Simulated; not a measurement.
```
CELL_PARAMETERS angstrom
3.65122 0.00000 0.00000
-1.82561 3.16205 0.00000
0.00000 0.00000 19.32519
ATOMIC_POSITIONS crystal
Ga 0.33333 0.66667 0.10265
Ga 0.00000 0.00000 0.43598
Ga 0.66667 0.33333 0.76931
Ga 0.33333 0.66667 0.23069
Ga 0.00000 0.00000 0.56402
Ga 0.66667 0.33333 0.89735
P 0.00000 0.00000 0.05804
P 0.66667 0.33333 0.39137
P 0.33333 0.66667 0.72470
P 0.66667 0.33333 0.27530
P 0.33333 0.66667 0.60863
P 0.00000 0.00000 0.94196
```

Space group R-3m; a cell that goes back to a database of computed crystals (as listed there, or changed since), not necessarily the ambient phase; not relaxed (largest force 0.7 eV/Å); computed pressure about 5 GPa in this cell; PAW files of the earlier set (soft_1).

Level of theory: DFT LDA, scalar-relativistic, plane waves, PAW.

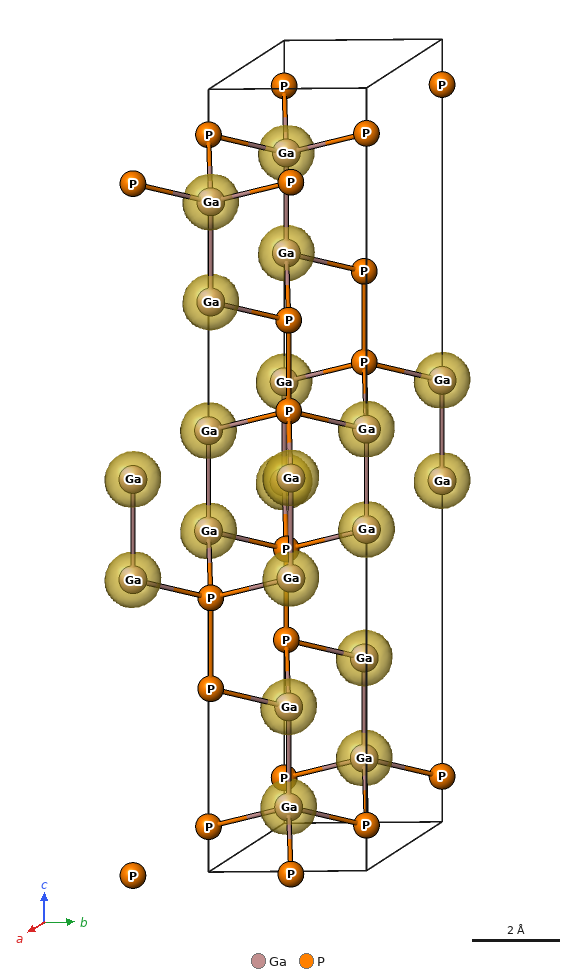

GaP. Isosurface of the valence electron density at 1.5 e/Å³ (yellow), seen at an oblique angle. Sticks mark near contacts.

Core electrons are frozen (PAW), and the valence fields are smoothed inside the atomic spheres.

How is the density connected at this value?

Answer. At this value the density breaks into separate islands; it holds about 50 % of the electrons treated as valence (semicore included). It bridges none of the near contacts. It is pinched off along the shortest P–P (2.24 Å), Ga–P (2.28 Å) and Ga–Ga (2.47 Å) contacts. On the grid the lowest density along these lines, outside the cores, is 0.71 e/Å³ (P–P, 2.24 Å), 0.6 e/Å³ (Ga–P, 2.28 Å) and 0.41 e/Å³ (Ga–Ga, 2.47 Å).

The LDA single point behind this (4 atoms in its input) needed 9.2 s of wall time on one thread of Intel Xeon Platinum 8259CL (Skylake/Cascade Lake), with a peak memory of 0.44 GiB. Command: `dft run input.yaml --threads 1 --pin off --max-ram 2048MiB --backend cpu --events-out ev --progress --plain --runs-dir out`. The host was shared, so the time is rough. The program was a development build.
